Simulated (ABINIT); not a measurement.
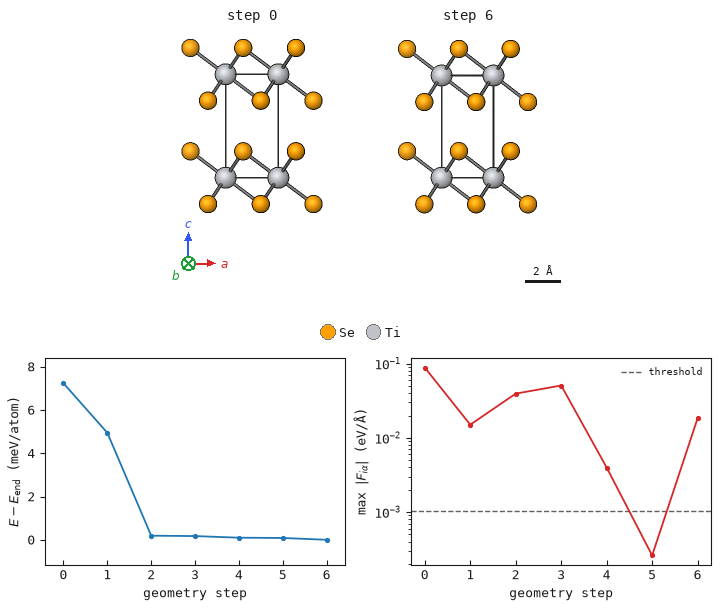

First and last geometry of a relaxation of a crystal of TiSe$_{2}$ (set up in P-3m1), with the history of the run. The picture is a ball-and-stick view of the cell of the calculation, seen along the b axis.

The run lets cell and atoms move.

Method: Kohn-Sham DFT of a periodic cell, PBEsol, PseudoDojo NC SR PBEsol v0.4.1 standard (ABINIT 10.8.3).

Input
```
# Pseudopotentials
pp_dirpath "./"
pseudos "Se.upf, Ti.upf"

# Structure
acell 6.6820715767 6.6820715767 11.3459156523
rprim
     1.0000000000     0.0000000000     0.0000000000
    -0.5000000000     0.8660254038     0.0000000000
     0.0000000000     0.0000000000     1.0000000000
ntypat 2
znucl 34 22
natom 3
typat 1 1 2
chkprim 0
chksymtnons 0
tolsym 1.0e-6
xred
            2/3            1/3   0.7448000000
            1/3            2/3   0.2552000000
            0.0            0.0            0.0

# Plane-wave basis
ecut 1061.244064 eV
ecutsm 0.5

# k points
kptopt 1
ngkpt 7 7 4
nshiftk 1
shiftk 0.0 0.0 0.0

# Exchange and correlation
ixc -116133

# Bands and occupations
nband 27
occopt 3
tsmear 0.00183747

# SCF cycle
nstep 80
tolvrs 1.0e-12

# Output
iomode 3
prteig 0
prtebands 0
prtwf 0
prtden 0

# Relaxation
ionmov 22
optcell 2
ntime 50
tolmxf 2.0e-5
dilatmx 1.08
```

Run as
```bash
abinit run.abi > log 2>&1
```

Did the run converge, and what did it change?

Answer. The run was cut off at its time limit before it had confirmed the relaxation, so the last structure need not be the relaxed one. Over 6 geometry steps the energy falls by 7.2 meV per atom. Largest force component: 0.089 eV/Å at the start, 0.018 eV/Å at the end. The pressure goes from −2.38 to 0.02 GPa. The largest moves relative to the cell, 0.028 Å, are those of Se atoms. Ti stays in place. Cell: a = b 3.536 → 3.475 Å (−1.7 %), c 6.004 → 5.936 Å (−1.1 %). Volume −4.5 %. Among the contacts that change: Se–Ti 2.553 → 2.531 Å. The space group stays P-3m1 (No. 164). The run took 25 min on 1 thread of Arm Neoverse V2, with other jobs on the host, peak memory 0.17 GiB.

| step | E − E(0), meV/atom | largest force component, eV/Å | pressure, GPa | volume, Å³/atom |
| --- | --- | --- | --- | --- |
| 0 | 0.00 | 0.0886 | -2.38 | 21.671 |
| 1 | -2.29 | 0.0151 | -1.75 | 21.513 |
| 2 | -7.04 | 0.0395 | -0.01 | 20.818 |
| 3 | -7.06 | 0.0508 | -0.23 | 20.736 |
| 4 | -7.14 | 0.0040 | -0.06 | 20.751 |
| 5 | -7.15 | 0.0003 | -0.05 | 20.749 |
| 6 | -7.23 | 0.0184 | 0.02 | 20.696 |
